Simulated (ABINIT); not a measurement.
## Geometry relaxation, with input and output: Be (part 3 of 3)

Be (P6₃/mmc, 2 atoms in the cell); Kohn-Sham DFT of a periodic cell, WC, unnamed-code PAW PBE default generated set, frozen core, no spin polarisation (ABINIT 10.8.3); cutoff 419.06 eV, 10×10×6 k-mesh, fermi-dirac of 0.05 eV. The structure derives from an entry of the Crystallography Open Database.

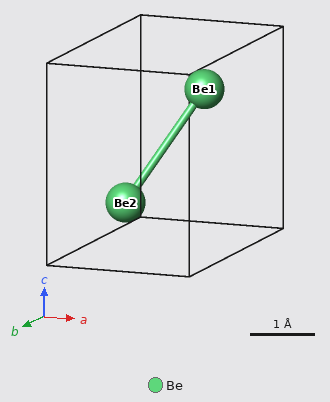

The geometry at step 5 of the log (ball-and-stick view of the cell of the calculation, seen at an oblique angle; atoms are numbered from 1 in the order of the input).

## Trajectory as extended XYZ, continued
```
2
Lattice="2.2743 0.0000 0.0000 -1.1371 1.9696 0.0000 0.0000 0.0000 3.5223" Properties=species:S:1:pos:R:3:forces:R:3 step=4 energy=-62.26975
Be    1.1371    0.6565    2.6417    0.0000   0.0000   0.0000
Be    0.0000    1.3130    0.8806    0.0000   0.0000   0.0000
2
Lattice="2.2744 0.0000 0.0000 -1.1372 1.9697 0.0000 0.0000 0.0000 3.5221" Properties=species:S:1:pos:R:3:forces:R:3 step=5 energy=-62.26975
Be    1.1372    0.6566    2.6416    0.0000   0.0000   0.0000
Be    0.0000    1.3131    0.8805    0.0000   0.0000   0.0000
```

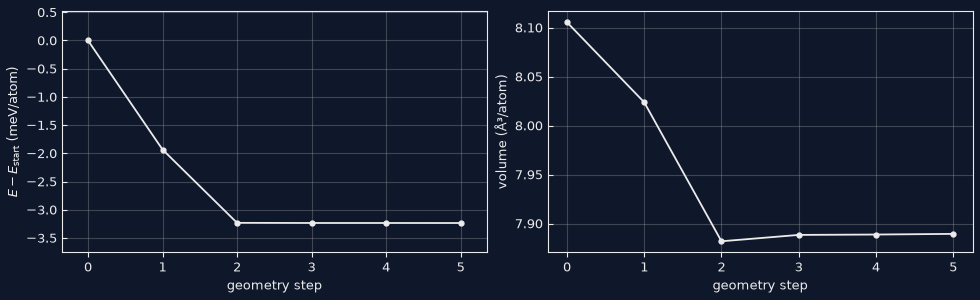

Progress of the relaxation, step by step (steps are counted from 0).

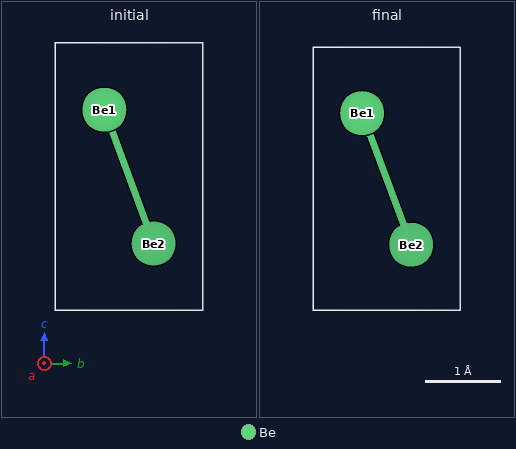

Before (left) and after (right) the relaxation, at one scale (ball-and-stick view of the cell of the calculation, along the a axis). Over 5 geometry steps the energy falls by 3.2 meV per atom. All forces vanish by symmetry, so only the cell relaxes. The atoms keep their places relative to the cell (all moves are under 0.005 Å). The volume changes by −2.7 %, with a = b 2.285 → 2.274 Å (−0.5 %), c 3.584 → 3.522 Å (−1.7 %). Among the contacts that change: Be1–Be2 2.225 → 2.197 Å, Be1–Be1 2.285 → 2.274 Å. The space group stays P6_3/mmc (No. 194). (Atoms are counted from 1 in the order of the input.)

The run was set up as follows.

## Input
```
# Pseudopotentials
pp_dirpath "./"
pseudos "Be.GGA_PBE-dft.xml"

# Structure
acell 2.2853 2.2853 3.5842 Angstrom
rprim
     1.0000000000     0.0000000000     0.0000000000
    -0.5000000000     0.8660254038     0.0000000000
     0.0000000000     0.0000000000     1.0000000000
ntypat 1
znucl 4
natom 2
typat 1 1
chkprim 0
chksymtnons 0
tolsym 1.0e-6
xred
            2/3            1/3            3/4
            1/3            2/3            1/4

# Plane-wave basis
ecut 15.4
pawecutdg 30.8
pawxcdev 0
pawovlp -1
ecutsm 0.5

# k points
kptopt 1
ngkpt 10 10 6
nshiftk 1
shiftk 0.0 0.0 0.0

# Exchange and correlation
ixc 23

# Bands and occupations
nband 6
occopt 3
tsmear 0.05 eV

# SCF cycle
nstep 80
tolvrs 1.0e-10

# Output
iomode 3
prteig 0
prtebands 0
prtwf 0
prtden 0

# Relaxation
ionmov 2
optcell 2
ntime 50
tolmxf 2.0e-5
dilatmx 1.08
```

Launched with:
```bash
abinit run.abi > log 2>&1
```

## Key numbers

| quantity | value |
| --- | --- |
| outcome | converged |
| space group (tolerance 0.01 Å) | P6₃/mmc (194) |
| electrons treated | 4 |
| free energy | −62.2697 eV |
| Fermi energy | 7.368 eV |
| gap on the k-point mesh | none (metallic) |
| pressure | 0.00 GPa |
| final volume | 15.78 Å³ |
| largest force (length of the vector) at the end | under 0.001 eV/Å |
| final cell | a = 2.274 Å, b = 2.274 Å, c = 3.522 Å, α = 90.00°, β = 90.00°, γ = 120.00° |
| hardware | 1 thread of Arm Neoverse V1, 24 GiB of memory available, shared host |
| wall time | 39 s |
| peak memory | 0.18 GiB |
